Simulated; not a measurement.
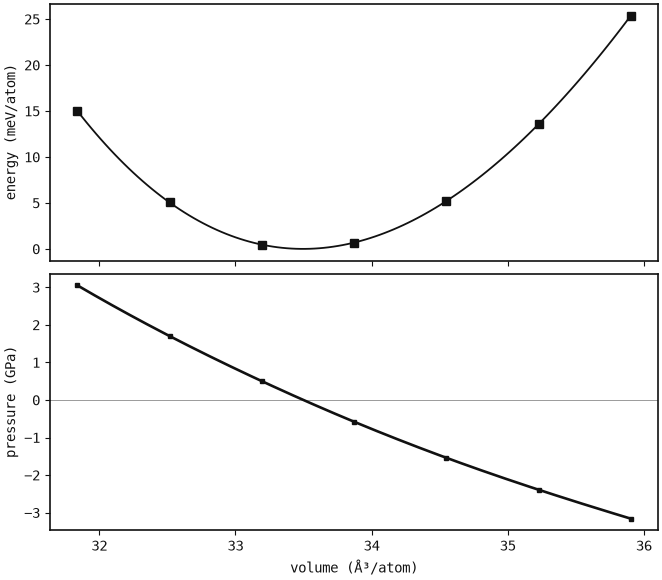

The plot gives the computed energy and pressure against volume for Bi₂Te₃, space group R-3m (No. 166).

Cell as given: a = 10.476 Å, b = 10.476 Å, c = 10.476 Å, α = 24.17°, β = 24.17°, γ = 24.17°; 5 atoms.

How it was computed, with an electronic-structure code: all-electron LAPW DFT, no spin polarisation; energies at scaled volumes of the given cell, shape and fractions fixed, counted from the fit's minimum, third-order Birch-Murnaghan fit. Level: PBEsol.

k mesh 7×7×7; occupations Fermi–Dirac; smearing width 0.05 eV; potentials all electron LAPW, scalar relativistic; program settings basis error eV/atom 0.002.

The numbers behind the figure:

| volume (Å³/atom) | energy (meV/atom) | pressure (GPa) |
| --- | --- | --- |
| 31.84 | 15.00 | 3.05 |
| 32.52 | 5.05 | 1.70 |
| 33.19 | 0.47 | 0.50 |
| 33.87 | 0.67 | −0.58 |
| 34.55 | 5.21 | −1.54 |
| 35.23 | 13.57 | −2.39 |
| 35.90 | 25.37 | −3.16 |

Caveats: spin-orbit coupling left out, heavy elements; the atomic fractions, and in a volume scan the shape, are frozen while scaling, which makes layered, chain and framework solids too stiff.

The PBEsol equation of state behind this (5 atoms in its input) took 5.9 min on 4 threads of Intel Xeon at 2.5 GHz (Skylake/Cascade Lake). The host was shared, and the program was a development build.
